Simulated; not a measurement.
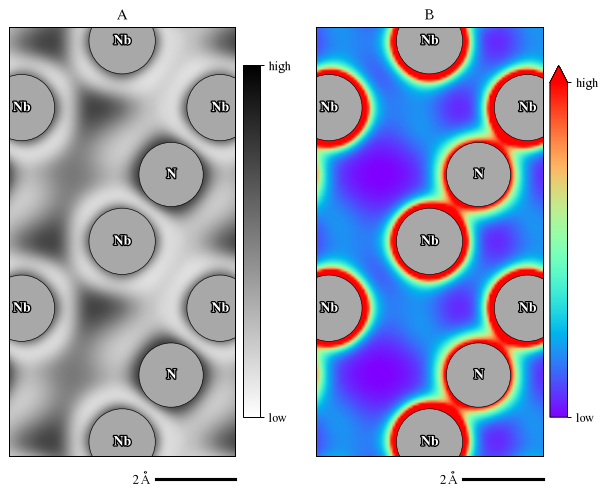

Nb2N: 2 fields on the (110) plane of the conventional cell, with unlabelled colour scales. Grey discs cover the atomic cores.

Space group P-3m1; a point of a scan over the structure, not its minimum; a structure from a database of computed crystals, not necessarily the ambient phase; not relaxed (largest force 1.9 eV/Å); computed pressure about 38 GPa in this cell; computed without spin polarisation; PAW files of the earlier set (soft_1).

Theory: DFT PBE, scalar-relativistic, plane waves, PAW.

Question: Which field does each panel show? The fields are: electron localisation function and valence pseudo-density.

Answer: Panel A: electron localisation function. Panel B: valence pseudo-density. From the grid: Nb–N (2.09 Å): ρ at the midpoint is about 0.72 e/Å³; the ELF peaks at about 0.80 in the valence shell of N, 0.6 Å from its nucleus, and drops to about 0.20 between the two atoms: no localised pair shows between them. Nb–Nb (2.99 Å): ρ is about 0.27 e/Å³ halfway; the ELF is about 0.15 at the midpoint; no shared electron pair shows on this line.

Run time: the PBE single point behind this (3 atoms in its input) took 12 s of wall time on 2 threads of Arm Neoverse N1, with a peak memory of 0.42 GiB. Launch command: `dft run input.yaml --threads 2 --pin off --max-ram 4096MiB --backend cpu --events-out ev --progress --plain --runs-dir out`. The host was shared, and the program was a development build.
